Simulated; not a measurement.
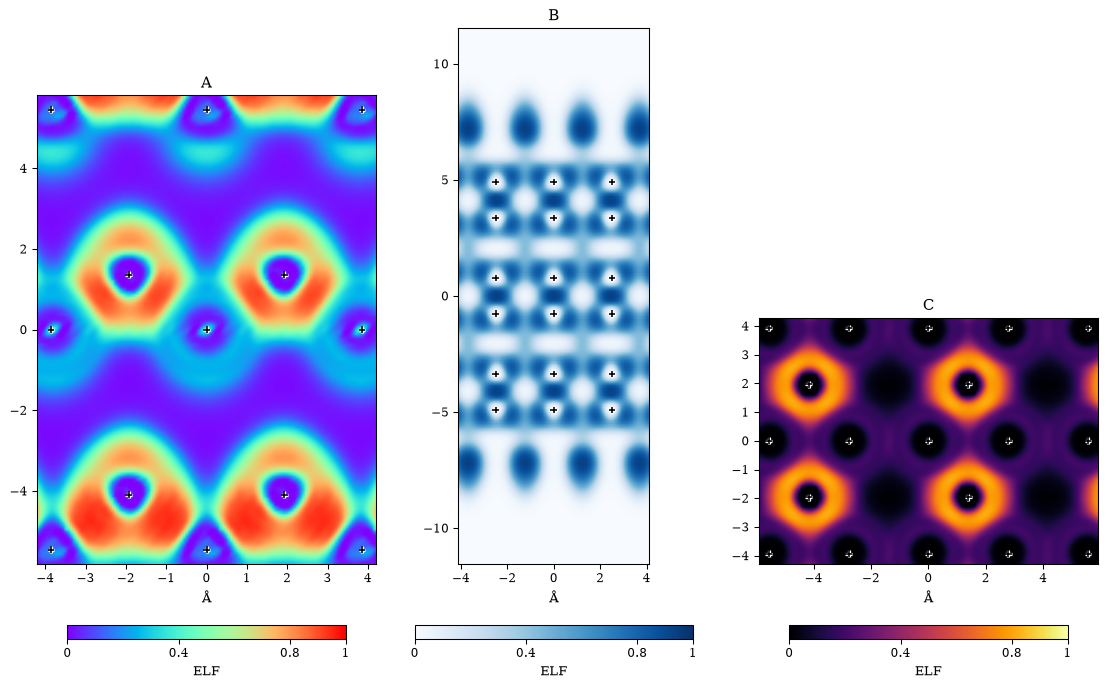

The electron localisation function of 3 systems, each on a plane through atoms (crosses mark nuclei in the plane).

Theory: DFT PBEsol, scalar-relativistic, plane waves, PAW.

System 1: AlGaP2, the (011̄) plane of the calculation cell. Space group R3m; a cell that goes back to a database of computed crystals (as listed there, or changed since), not necessarily the ambient phase.

```
CELL_PARAMETERS angstrom
3.85726 -6.68096 0.00000
-3.85726 -6.68096 0.00000
0.00000 -4.45398 -6.30160
ATOMIC_POSITIONS crystal
Al 0.99988 0.99988 0.50037
Al 0.49988 0.99988 0.50037
Al 0.99988 0.49988 0.50037
Al 0.49988 0.49988 0.50037
Ga 0.50008 0.50008 0.99977
Ga 0.00008 0.50008 0.99977
Ga 0.50008 0.00008 0.99977
Ga 0.00008 0.00008 0.99977
P 0.62495 0.62495 0.62514
P 0.12495 0.62495 0.62514
P 0.62495 0.12495 0.62514
P 0.12495 0.12495 0.62514
P 0.12509 0.12509 0.12472
P 0.62509 0.12509 0.12472
P 0.12509 0.62509 0.12472
P 0.62509 0.62509 0.12472
```

System 2: Zn3P2, the (101̄) plane of the conventional cell. Space group Pn-3m; changed on purpose from its base cell (volume × 0.97); computed pressure about 3 GPa in this cell.

System 3: C (slab), the (100) plane of the calculation cell, a cut from vacuum to vacuum. 

```yaml
crystal:
  lattice:
    - [2.50685, 0.00000, 0.00000]
    - [-1.25342, 2.17099, 0.00000]
    - [0.00000, 0.00000, 29.93932]
  atoms:
    - { symbol: C, position: [0.33333, 0.66667, 0.25499] }
    - { symbol: C, position: [0.00000, 0.00000, 0.26375] }
    - { symbol: C, position: [0.00000, 0.00000, 0.31960] }
    - { symbol: C, position: [0.66667, 0.33333, 0.33584] }
    - { symbol: C, position: [0.66667, 0.33333, 0.38768] }
    - { symbol: C, position: [0.33333, 0.66667, 0.40485] }
    - { symbol: C, position: [0.33333, 0.66667, 0.45708] }
    - { symbol: C, position: [0.66667, 0.33333, 0.47433] }
    - { symbol: C, position: [0.66667, 0.33333, 0.52567] }
    - { symbol: C, position: [0.00000, 0.00000, 0.54292] }
    - { symbol: C, position: [0.00000, 0.00000, 0.59515] }
    - { symbol: C, position: [0.66667, 0.33333, 0.61232] }
    - { symbol: C, position: [0.66667, 0.33333, 0.66416] }
    - { symbol: C, position: [0.33333, 0.66667, 0.68040] }
    - { symbol: C, position: [0.33333, 0.66667, 0.73625] }
    - { symbol: C, position: [0.00000, 0.00000, 0.74502] }
```

Match each panel to its system.

Panel A is system 1, AlGaP2: the plane holds Al, Ga and P. Ga–P (2.36 Å): the ELF peaks at about 0.90 in the valence shell of P, 0.9 Å from its nucleus, and is about 0.75 at the midpoint. Panel B is system 3, C: the plane holds C. C–C (1.55 Å): the ELF peaks at about 0.95 between the atoms. Panel C is system 2, Zn3P2: the plane holds Zn and P. Zn–P (2.41 Å): the ELF peaks at about 0.80 in the valence shell of P, 0.8 Å from its nucleus, and is about 0.55 at the midpoint.

Wall times: PBEsol single point (10 atoms), 3.1 s on 2 threads of AMD EPYC 9R45 (Zen 5); PBEsol relaxation (16 atoms), 57 s on 2 threads of Intel Xeon Platinum 8259CL (Skylake/Cascade Lake); PBEsol cell relaxation (16 atoms), 1.7 min on 2 threads of Intel Xeon Platinum 8259CL (Skylake/Cascade Lake). Launch command: `dft run input.yaml --threads 2 --pin off --max-ram 5120MiB --backend cpu --events-out ev --progress --plain --runs-dir out`. The times give a sense of scale, and aren't a controlled comparison. The hosts were shared with other jobs. The program was a development build.
